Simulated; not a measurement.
# SnS2: convergence and cost, part 2 of 2

This session on SnS2 sets out to test the mixing preconditioner, then test the SCF method.

DFT PBE, scalar-relativistic, plane waves, PAW. Earlier steps stand in the parts before.

### Step 10. SCF method: direct-min

Input file input.yaml:

```yaml
crystal:
  lattice:
    - [3.6758468805, 0.0, 0.0]
    - [-1.8379234402, 3.1833767789, 0.0]
    - [0.0, 0.0, 12.33894862]
  atoms:
    - { symbol: Sn, position: [0.3333333333, 0.6666666667, 0.62501007] }
    - { symbol: Sn, position: [0.6666666667, 0.3333333333, 0.12501007] }
    - { symbol: S, position: [0.6666666667, 0.3333333333, 0.74340412] }
    - { symbol: S, position: [0.3333333333, 0.6666666667, 0.24340412] }
    - { symbol: S, position: [0.0, 0.0, 0.00658781] }
    - { symbol: S, position: [0.0, 0.0, 0.50658781] }
basis:
  ecutwfc: 420
kpoints:
  mp_grid: { grid: [12, 12, 4] }
hamiltonian:
  xc: pbe
scf:
  occupations: { method: gaussian, width: 0.02 }
  algorithm: direct_min
output:
  forces: true
  stress: true
  eigenvalues: true
```

Run with:

```
dft run input.yaml --threads 1 --pin off --max-ram 2560MiB --backend cpu --events-out ev --progress --plain --runs-dir out
```

Output:

```text
Warning: RAYON_NUM_THREADS=1 ignored (pool sized by the plan → 1); use --threads N
Engine: dft, x86_64-unknown-linux-gnu
Pseudopotentials: kind: paw
Pseudopotential: Sn, paw, valence charge 14, recommended cutoff 420 eV (normal), Sn.paw
Pseudopotential: S, paw, valence charge 6, recommended cutoff 420 eV (normal), S.paw
Functional definition: PBE
  parameter kappa = 0.804
  parameter beta = 0.06672455060314922
  exchange = pbe_x(kappa = kappa, mu = beta*pi^2/3)
  correlation = pbe_c(beta = beta)
Crystal: 6 atoms, lattice volume = 144.386 Å³
Basis set: ecut = 420 eV, 2837 PW (Γ), exchange–correlation on 50×50×180 points (8 copies of the dense FFT grid, shifted against one another)
Bands: 32, of which v1, the nominal top of the filled ones, is band 26 counted from 1 (25 counted from 0)
Symmetry: 12 space group operations
Space group: P63mc (ITA 186), of the structure as read, at distance tolerance 5.2e-5 Å
k-points: 57 of 576 (time reversal used)
Non-local potential: Sn, projectors of the file, l = 0: 2, l = 1: 2, l = 2: 2, l = 3: 2
Non-local potential: S, projectors of the file, l = 0: 2, l = 1: 2, l = 2: 2
PAW form: soft (Blöchl's): semilocal exchange-correlation on the pseudo side does not see the compensation charge
PAW one-centre angular grid: Sn, 590 points (default); XC on 64 Gauss nodes
PAW one-centre angular grid: S, 110 points (default); XC on 64 Gauss nodes
Initial density: superposition of atomic densities (neutral atoms: chi_scale 0, normalization atom), corrected by the library's trained network
Initial wavefunctions: pseudopotential atomic-orbital guess
Functional: x = pbe(κ = 0.804, μ = 0.2195149727645171), c = pbe(β = 0.06672455060314922)
SCF iter   1: F=—  HF=-15658.910670 eV  |F-HF|=—  |Δ(HF+E_count)|=         —  Δρ=1.17e-3  dr2=1.17e-3  ethr=1.77e-3  ⟨swp⟩=11.0  Hψ=8501  notcnv=2
preconditioner: auto → Resta (q_TF=auto, 2.301 Å⁻¹)  ε∞=3.1  [insulator: Δε(μ)=1.431 eV  Ē_g=15.538 eV  σ=0.020 eV  W_gap=1.00  n_scr=38 (ndim 8)  ℏωp=22.3 eV  f_vac=0.051  D(μ)=0.00/eV (n_scr^D=0)  ε∞_Penn≈3.1]
SCF iter   2: F=—  HF=-15658.912581 eV  |F-HF|=—  |Δ(HF+E_count)|=   1.91e-3  Δρ=4.34e-4  dr2=2.13e-4  ethr=2.25e-6  ⟨swp⟩=6.7  Hψ=7604  notcnv=2  defer=125
SCF iter   3: F=—  HF=-15658.912478 eV  |F-HF|=—  |Δ(HF+E_count)|=   1.03e-4  Δρ=1.38e-4  dr2=2.73e-5  ethr=4.10e-7  ⟨swp⟩=4.6  Hψ=5163  notcnv=0  defer=74
iter 4 solved again at ethr=1.43e-9 eV; its pass at ethr=5.25e-8 eV (dr2=7.45e-7 eV) is discarded
SCF iter   4: F=—  HF=-15658.912463 eV  |F-HF|=—  |Δ(HF+E_count)|=   1.45e-5  Δρ=2.04e-5  dr2=1.03e-6  ethr=1.43e-9  ⟨swp⟩=4.4  Hψ=9439  notcnv=0  defer=26
eigensolver tolerance schedule calibrated: the retry pair's looser diagonalisation under-reported the residual by θ = 0.28 (0.18/decade); ethr = c·dr2/N_el runs at the constant in force after the calibration composes with the one it found (an armed cap, an earlier calibration), c = 3.1e-2
SCF iter   5: F=—  HF=-15658.912463 eV  |F-HF|=—  |Δ(HF+E_count)|=   2.77e-7  Δρ=6.53e-6  dr2=1.33e-7  ethr=6.23e-10  ⟨swp⟩=4.5  Hψ=5313  notcnv=0  defer=20
SCF iter   6: F=-15658.912463 eV  HF=-15658.912463 eV  |F-HF|=3.44e-9  |Δ(HF+E_count)|=   4.02e-8  Δρ=1.32e-6  dr2=3.76e-9  ethr=8.02e-11  ⟨swp⟩=3.3  Hψ=4039  notcnv=0  defer=11
the search or the solves at the SCF's close seem to have found levels that the self-consistency loop had missed (the run counts 2). By its estimate they hold under 1e-12 electrons; where the run keeps them, the occupations were computed again with them
SCF 1 converged in 6 iterations: F = -15658.912463 eV  dr2 = 3.76e-9
  Residual-converged pass: ⟨swp⟩=3.2  Hψ=4171  notcnv=0  max |occ|·‖R‖ = 6.7e-6 eV (tolerance 6.7e-6 eV)  dr2=4.98e-9  dr2_onsite=4.19e-10  max |Δocc| = 0.0e0
SCF converged after 6 iterations
Stability not checked: this state was not tested for a lower state beside it, because a direct minimisation reached the state, and no test of it is asked (direct_minimisation; see scf.lower_state_search)
Free energy (F): -15658.912463 eV
Harris-Foulkes:  -15658.912463 eV  (|F-HF|=3.44e-9)
Internal energy: -15658.912463 eV  (E = F + TS)
E sigma→0 (E₀):  -15658.912463 eV
Fermi energy:    6.301101 eV
--- Per-component energies (eV) ---
  E_band       = -277.098552
  E_kinetic    = 801.183206
  E_local      = -3505.421594  (includes V_loc(G=0)·N_el)
  E_nonlocal   = 54.010984
  E_hartree    = 1830.336055
  E_xc         = -1149.341096
  E_vxc        = -537.385172  (∫ρ·V_xc dr)
  E_paw        = -10686.666759  (= ΣΔE_a)
  E_vpaw       = -750.157876  (= ΣTr[D̂ρ^β])
  E_aug_tail   = 0.000006  (compensation charges beyond the density's cutoff)
  E_ewald      = -3003.013266
  E_smearing   = -0.000000  (= −TS)
  E_closure    = -0.000000  (closes the sum)
  Σ components = -15658.912463   (vs F -15658.912463, Δ=0.00e0)
--- Forces (eV/Å), atoms counted from 1 ---
  atom   1  Sn     0.00000000     0.00000000     0.00143451
  atom   2  Sn    -0.00000000    -0.00000000     0.00143451
  atom   3  S     -0.00000000     0.00000000     0.23155983
  atom   4  S      0.00000000    -0.00000000     0.23155983
  atom   5  S      0.00000000     0.00000000    -0.23302048
  atom   6  S      0.00000000    -0.00000000    -0.23302048
  max |Σ_I F_I| component: 5.23e-5 eV/Å
--- Stress (GPa, compression-positive) ---
        2.080265       0.000000       0.000000
        0.000000       2.080265       0.000000
        0.000000       0.000000       2.415352
  P = ⅓ Tr σ = 2.1920 GPa (21.920 kbar)
--- Band table (eV; the first three rows and the last of 57) ---
  k-point 0: bands = ["-15.2047", "-15.2047", "-15.2047", "-15.2047", "-15.1650", "-15.1649", "-15.1392", "-15.1392", "-15.1392", "-15.1392", "-7.9406", "-7.8459", "-6.2118", "-6.0032", "0.3801", "1.0820", "4.1102", "4.9934", "4.9934", "5.0554", "5.0554", "5.3728", "5.3728", "5.4456", "5.4456", "5.5393", "7.6031", "8.5506", "9.3122", "9.3953", "10.9329", "10.9329"]
  k-point 1: bands = ["-15.2047", "-15.2047", "-15.2047", "-15.2047", "-15.1649", "-15.1649", "-15.1392", "-15.1392", "-15.1392", "-15.1392", "-7.9277", "-7.8609", "-6.1807", "-6.0333", "0.4672", "0.9576", "4.3086", "5.0013", "5.0013", "5.0447", "5.0447", "5.2928", "5.3850", "5.3850", "5.4362", "5.4362", "7.7959", "8.4455", "9.3238", "9.3825", "10.9439", "10.9439"]
  k-point 2: bands = ["-15.2047", "-15.2047", "-15.2047", "-15.2047", "-15.1649", "-15.1649", "-15.1392", "-15.1392", "-15.1392", "-15.1392", "-7.8954", "-7.8954", "-6.1065", "-6.1065", "0.6949", "0.6949", "4.7814", "4.7814", "5.0216", "5.0216", "5.0216", "5.0216", "5.4120", "5.4120", "5.4120", "5.4120", "8.1588", "8.1588", "9.3526", "9.3526", "10.9704", "10.9704"]
  k-point 56: bands = ["-15.2272", "-15.2272", "-15.2271", "-15.2271", "-15.1380", "-15.1380", "-15.1380", "-15.1380", "-15.1164", "-15.1164", "-5.5518", "-5.5518", "-5.5513", "-5.5513", "-1.3725", "-1.3725", "1.9840", "1.9840", "1.9916", "1.9916", "2.4145", "2.4145", "4.9352", "4.9352", "4.9363", "4.9363", "8.2782", "8.2782", "11.7903", "11.7903", "11.8459", "11.8459"]
```

Wall time 1.8 min (1 thread of Intel Xeon at 2.50GHz (Skylake/Cascade Lake), shared host); peak memory 0.72 GiB.

This run gives -2609.8187 eV/atom at zero smearing, pressure 2.19 GPa, largest force 0.233 eV/Å and a gap of 1.43 eV on the mesh.

### Step 11. SCF method: davidson

input.yaml: that of step 10 with these lines changed.

```diff
@@ -20,3 +20,3 @@
   occupations: { method: gaussian, width: 0.02 }
-  algorithm: direct_min
+  eigensolver: { kind: davidson }
 output:
```

Run with:

```
dft run input.yaml --threads 1 --pin off --max-ram 2560MiB --backend cpu --events-out ev --progress --plain --runs-dir out
```

Output:

```text
Warning: RAYON_NUM_THREADS=1 ignored (pool sized by the plan → 1); use --threads N
[... 9 set-up lines as earlier in the session ...]
Crystal: 6 atoms, lattice volume = 144.386 Å³
Basis set: ecut = 420 eV, 2837 PW (Γ), exchange–correlation on 50×50×180 points (8 copies of the dense FFT grid, shifted against one another)
Bands: 32, of which v1, the nominal top of the filled ones, is band 26 counted from 1 (25 counted from 0)
[... 2 set-up lines as earlier in the session ...]
k-points: 57 of 576 (time reversal used)
[... 8 set-up lines as earlier in the session ...]
SCF iter   1: F=—  HF=-15658.910689 eV  |F-HF|=—  |Δ(HF+E_count)|=         —  Δρ=1.17e-3  dr2=1.17e-3  ethr=1.77e-3  ⟨swp⟩=11.0  Hψ=8501  notcnv=2
preconditioner: auto → Resta (q_TF=auto, 2.301 Å⁻¹)  ε∞=3.1  [insulator: Δε(μ)=1.431 eV  Ē_g=15.538 eV  σ=0.020 eV  W_gap=1.00  n_scr=38 (ndim 8)  ℏωp=22.3 eV  f_vac=0.051  D(μ)=0.00/eV (n_scr^D=0)  ε∞_Penn≈3.1]
SCF iter   2: F=—  HF=-15658.912150 eV  |F-HF|=—  |Δ(HF+E_count)|=   1.46e-3  Δρ=6.34e-4  dr2=3.59e-4  ethr=2.25e-6  ⟨swp⟩=6.4  Hψ=7494  notcnv=1  defer=130
SCF iter   3: F=—  HF=-15658.912488 eV  |F-HF|=—  |Δ(HF+E_count)|=   3.38e-4  Δρ=1.53e-4  dr2=5.85e-5  ethr=6.90e-7  ⟨swp⟩=4.0  Hψ=4447  notcnv=0  defer=69
automatic band count: iteration 3 solves 31 bands in place of 32: the levels show a gap, and the empty bands left out lie too high to hold charge; the band table lists the bands solved (type scf.n_extra_bands for more)
SCF iter   4: F=—  HF=-15658.912461 eV  |F-HF|=—  |Δ(HF+E_count)|=   2.64e-5  Δρ=6.93e-5  dr2=6.89e-6  ethr=1.13e-7  ⟨swp⟩=3.6  Hψ=3849  notcnv=0  defer=8
automatic band count: iteration 4 solves 30 bands in place of 31: the levels show a gap, and the empty bands left out lie too high to hold charge; the band table lists the bands solved (type scf.n_extra_bands for more)
SCF iter   5: F=—  HF=-15658.912463 eV  |F-HF|=—  |Δ(HF+E_count)|=   2.11e-6  Δρ=1.91e-5  dr2=8.56e-7  ethr=1.33e-8  ⟨swp⟩=4.0  Hψ=4251  notcnv=0
iter 6 solved again at ethr=1.38e-10 eV; its pass at ethr=1.65e-9 eV (dr2=7.18e-8 eV) is discarded
SCF iter   6: F=-15658.912463 eV  HF=-15658.912463 eV  |F-HF|=9.27e-9  |Δ(HF+E_count)|=   1.72e-7  Δρ=5.05e-6  dr2=6.90e-8  ethr=1.38e-10  ⟨swp⟩=3.7  Hψ=7899  notcnv=0
SCF 1 converged in 6 iterations: F = -15658.912463 eV  dr2 = 6.90e-8
  Residual-converged pass: ⟨swp⟩=3.3  Hψ=4145  notcnv=0  max |occ|·‖R‖ = 6.6e-6 eV (tolerance 6.7e-6 eV)  dr2=6.39e-8  dr2_onsite=1.31e-9  max |Δocc| = 0.0e0
SCF converged after 6 iterations
Free energy (F): -15658.912463 eV
Harris-Foulkes:  -15658.912463 eV  (|F-HF|=9.27e-9)
Internal energy: -15658.912463 eV  (E = F + TS)
E sigma→0 (E₀):  -15658.912463 eV
Fermi energy:    6.301117 eV
--- Per-component energies (eV) ---
  E_band       = -277.099392
  E_kinetic    = 801.182894
  E_local      = -3505.428003  (includes V_loc(G=0)·N_el)
  E_nonlocal   = 54.010482
  E_hartree    = 1830.342703
  E_xc         = -1149.341124
  E_vxc        = -537.385212  (∫ρ·V_xc dr)
  E_paw        = -10686.666155  (= ΣΔE_a)
  E_vpaw       = -750.157333  (= ΣTr[D̂ρ^β])
  E_aug_tail   = 0.000006  (compensation charges beyond the density's cutoff)
  E_ewald      = -3003.013266
  E_smearing   = -0.000000  (= −TS)
  E_closure    = 0.000000  (closes the sum)
  Σ components = -15658.912463   (vs F -15658.912463, Δ=0.00e0)
--- Forces (eV/Å), atoms counted from 1 ---
  atom   1  Sn    -0.00000000     0.00000000     0.00146859
  atom   2  Sn     0.00000000    -0.00000000     0.00146859
  atom   3  S      0.00000000     0.00000000     0.23156684
  atom   4  S     -0.00000000    -0.00000000     0.23156684
  atom   5  S      0.00000000     0.00000000    -0.23303015
  atom   6  S     -0.00000000    -0.00000000    -0.23303015
  max |Σ_I F_I| component: 1.06e-5 eV/Å
--- Stress (GPa, compression-positive) ---
        2.080045       0.000000       0.000000
        0.000000       2.080045      -0.000000
        0.000000      -0.000000       2.415441
  P = ⅓ Tr σ = 2.1918 GPa (21.918 kbar)
--- Band table (eV; the first three rows and the last of 57) ---
  k-point 0: bands = ["-15.2048", "-15.2048", "-15.2048", "-15.2048", "-15.1650", "-15.1649", "-15.1393", "-15.1393", "-15.1393", "-15.1393", "-7.9406", "-7.8459", "-6.2118", "-6.0032", "0.3802", "1.0821", "4.1102", "4.9934", "4.9934", "5.0554", "5.0554", "5.3728", "5.3728", "5.4456", "5.4456", "5.5393", "7.6031", "8.5505", "9.3122", "9.3953"]
  k-point 1: bands = ["-15.2048", "-15.2048", "-15.2048", "-15.2048", "-15.1650", "-15.1649", "-15.1393", "-15.1393", "-15.1393", "-15.1393", "-7.9278", "-7.8609", "-6.1807", "-6.0333", "0.4673", "0.9577", "4.3086", "5.0012", "5.0012", "5.0447", "5.0447", "5.2928", "5.3850", "5.3850", "5.4362", "5.4362", "7.7959", "8.4455", "9.3238", "9.3825"]
  k-point 2: bands = ["-15.2048", "-15.2048", "-15.2048", "-15.2048", "-15.1650", "-15.1650", "-15.1393", "-15.1393", "-15.1393", "-15.1393", "-7.8954", "-7.8954", "-6.1065", "-6.1065", "0.6949", "0.6949", "4.7815", "4.7815", "5.0216", "5.0216", "5.0216", "5.0216", "5.4120", "5.4120", "5.4120", "5.4120", "8.1588", "8.1588", "9.3526", "9.3526"]
  k-point 56: bands = ["-15.2272", "-15.2272", "-15.2272", "-15.2272", "-15.1380", "-15.1380", "-15.1380", "-15.1380", "-15.1164", "-15.1164", "-5.5518", "-5.5518", "-5.5513", "-5.5513", "-1.3726", "-1.3726", "1.9839", "1.9839", "1.9916", "1.9916", "2.4145", "2.4145", "4.9352", "4.9352", "4.9363", "4.9363", "8.2782", "8.2782", "11.7903", "11.7903"]
```

It took 65 s on 1 thread of Intel Xeon at 2.50GHz (Skylake/Cascade Lake), shared host; peak memory 0.45 GiB.

Result: -2609.8187 eV/atom at zero smearing, pressure 2.19 GPa, largest force 0.233 eV/Å and a gap of 1.43 eV on the mesh.

### Step 12. What the SCF method changes

Broyden and MSR1 are mixers and start from plain atomic densities here; direct minimisation and the Davidson eigensolver start from the program's default start, so the two pairs are not like for like.

```csv
SCF method,converged,SCF cycles,energy above the lowest (meV/atom),CPU time
broyden,yes,9,0.00,47 s
msr1,yes,9,0.00,50 s
direct-min,yes,6,0.00,1.8 min
davidson,yes,6,0.00,65 s
```

The times were taken beside other jobs on the same host; read them as orders of magnitude.

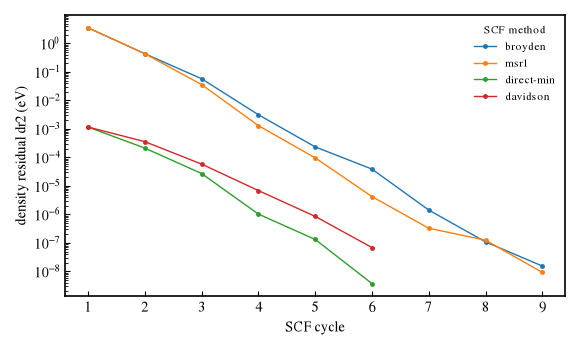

Density residual by cycle (the first 60 at most).

### Step 13. Summary of results

What follows sums up all 2 parts.

| quantity | value |
| --- | --- |
| fewest cycles, mixing preconditioner | 7 with local-kerker |
| fewest cycles, SCF method | 6 with direct-min and davidson |

In words: Cycles by mixing preconditioner: 7 for local-kerker, up to 9 for none and kerker. The converged energies agree, as they must where the state is the same. Cycles by SCF method: 6 for direct-min and davidson, up to 9 for broyden and msr1. Cycles differ in cost: the least time, 47 s, goes to broyden, and the two pairs had different starts.
